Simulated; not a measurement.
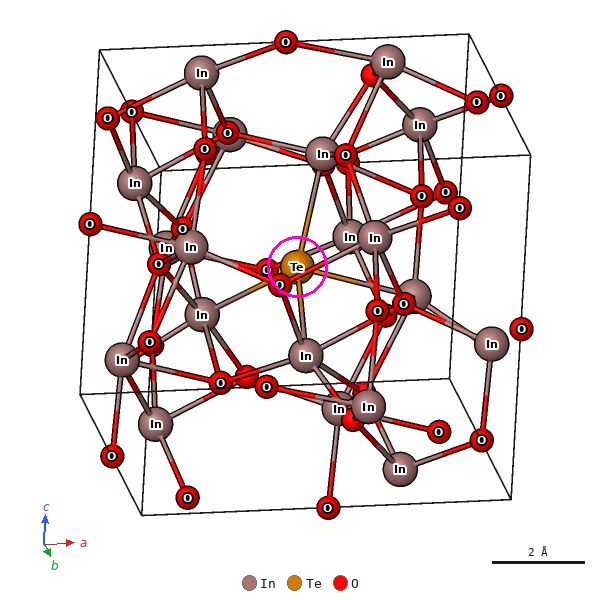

The figure gives a ball-and-stick picture of the atoms, viewed from a general direction. The edges of the supercell are marked. The host is In2O3, in a cell of 40 sites, and the cell carries a charge of -1. A ring marks the defect's site.

Question: Identify the point defect.

Answer: Tellurium on an oxygen site (a substitutional impurity). It is bonded to four In at about 2.5 to 2.7 Å. Some metal-metal contacts may not be counted.

Theory: DFT PBE, scalar-relativistic, plane waves, PAW. Numerical settings: plane-wave cutoff 420 eV, a 2×2×2 grid in reciprocal space, Gaussian smearing of 0.01 eV, collinear spins.

Question: Is there a net spin in the supercell?

Answer: No net moment in this solution.

The atoms were relaxed in the host's cell with the program, DFT PBE, scalar-relativistic, plane waves, PAW.

The PBE relaxation behind this (40 atoms in its input) took 1.7 min on 4 threads of Intel Xeon 6975P-C (Granite Rapids), with a peak memory of 2.7 GiB. The machine was shared with other jobs. The program was a development build.
